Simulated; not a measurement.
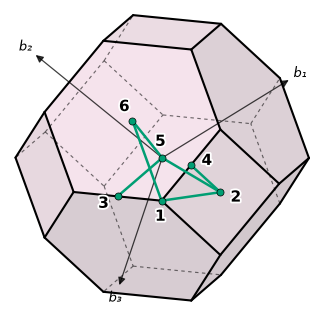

The first Brillouin zone of a face-centred cubic lattice (cF; extended symbol cF2) is drawn with its special points numbered. Crystal: NaClO4, coordinates from a relaxation in a fixed cell with the program, DFT PBE+D3(BJ), scalar-relativistic, plane waves, PAW. All values are computed from the atomic coordinates in the standard setting (tolerance 0.002 Å).

a = 7.250 Å, b = 7.250 Å, c = 7.250 Å, α = 90.00°, β = 90.00°, γ = 90.00°.

Labels and path follow the convention of Hinuma et al. (2017), as computed by seekpath; the arrows show the directions of the reciprocal primitive vectors b₁, b₂, b₃, in which coordinates are given.

Give the label and coordinates of each numbered point.

```csv
no.,label,coordinates
1,W,"(1/2, 1/4, 3/4)"
2,X,"(1/2, 0, 1/2)"
3,K,"(3/8, 3/8, 3/4)"
4,U,"(5/8, 1/4, 5/8)"
5,Γ,"(0, 0, 0)"
6,L,"(1/2, 1/2, 1/2)"
```

The PBE+D3(BJ) relaxation behind this (6 atoms in its input) took 22 s (wall time) on one thread of Arm Neoverse V2. The host was shared with other jobs. The program was a development build.
